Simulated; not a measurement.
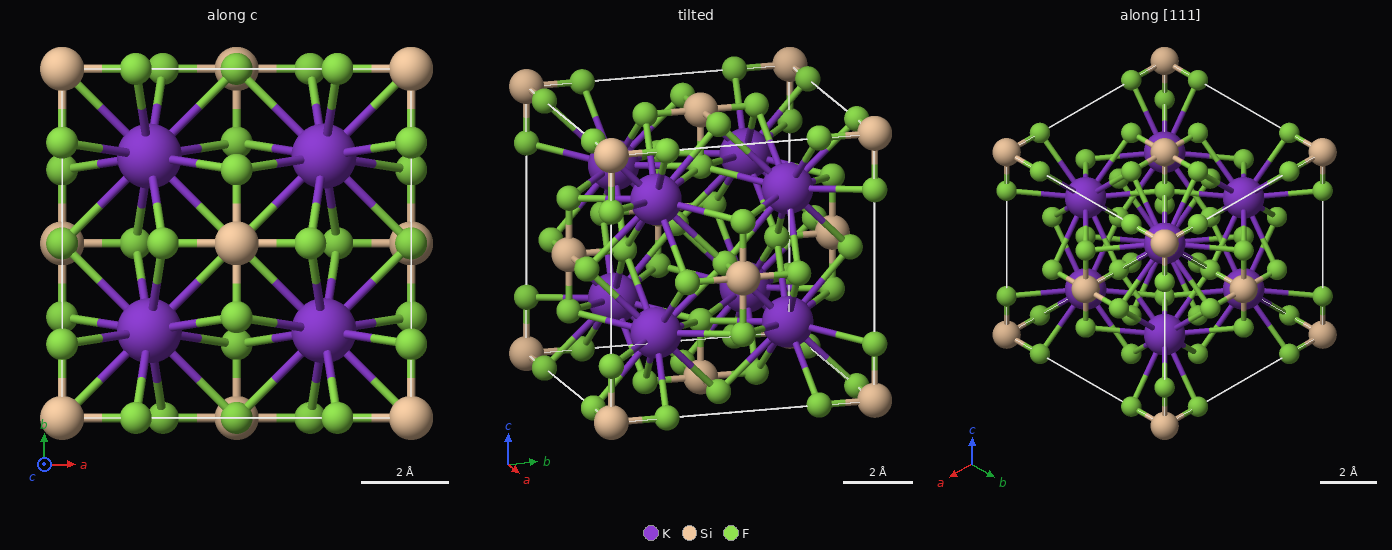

An orthographic ball-and-stick view of the structure, along the c axis, slightly off an axis and along [111]. One conventional unit cell is framed, with atoms on its boundary repeated.

Cell dimensions are a = 8.04 Å, b = 8.04 Å, c = 8.04 Å, α = 90.00°, β = 90.00°, γ = 90.00°.

The bonds drawn are F–K up to 3.38 Å, F–Si up to 1.95 Å (cut-off distances).

The composition is K$_{2}$SiF$_{6}$.

What lattice type does the structure have?

Answer. Face-centred cubic.

Which atoms are bonded to K?

Answer. Twelve F at about 2.9 Å.

Describe the bonded network.

Answer. With all bonds counted the structure is a three-dimensional framework. Leaving out the bonds to K, what remains is separate SiF6 groups.

Provenance: a measured structure from the Crystallography Open Database. A relaxation with DFT, r2SCAN, plane waves, PAW gave the geometry drawn.

Timing: the r2SCAN relaxation behind this (9 atoms in its input) needed 38 s of wall time on 2 threads of AMD EPYC 7R13 (Zen 3). The host was shared, so the time is rough. The program was a development build.
